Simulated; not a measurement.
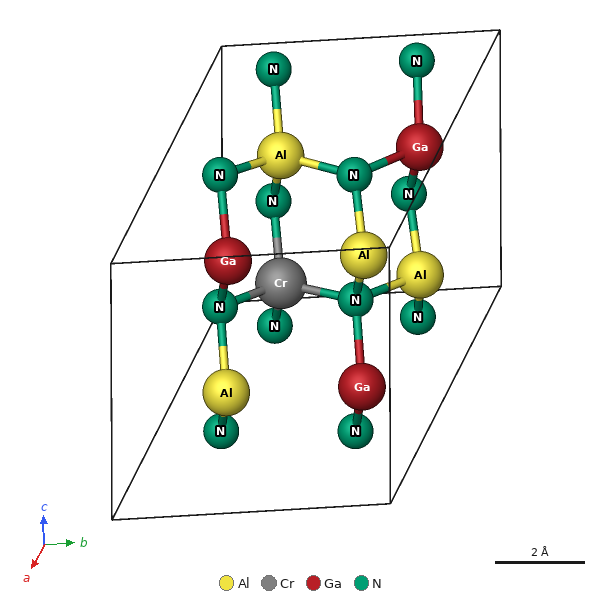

Drawn in the ball-and-stick manner and seen from a general direction. The supercell is outlined; an atom on or near a face, edge or corner is repeated at each equivalent position. The host is AlGaN2, in a cell of 16 sites, and the cell carries a charge of +1.

Question: What defect is present?

Answer: Chromium on a gallium site (a substitutional impurity). It is bonded to four N in a tetrahedral arrangement at about 1.9 Å.

The numbers come from an electronic-structure code, DFT PBE, scalar-relativistic, plane waves, PAW, using plane-wave cutoff 420 eV, 1×1×1 k-mesh, Gaussian smearing of 0.01 eV, collinear spins.

Question: Is there a net spin in the supercell?

Answer: Yes, a net moment of 2.0 μB per cell in this solution.

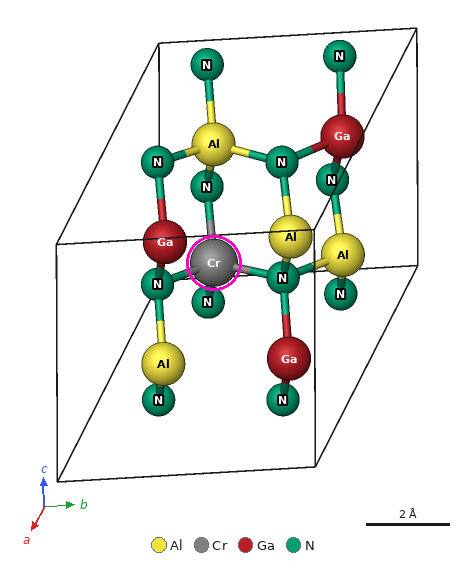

The same cell with a ring at the defect's site.

The atoms were relaxed in the host's cell with DFT PBE, scalar-relativistic, plane waves, PAW.

Time and hardware: the PBE relaxation behind this (16 atoms in its input) took 1.9 s (wall time) on 4 threads of Arm Neoverse V2, with a peak memory of 0.44 GiB. The machine was shared, and the program was a development build.
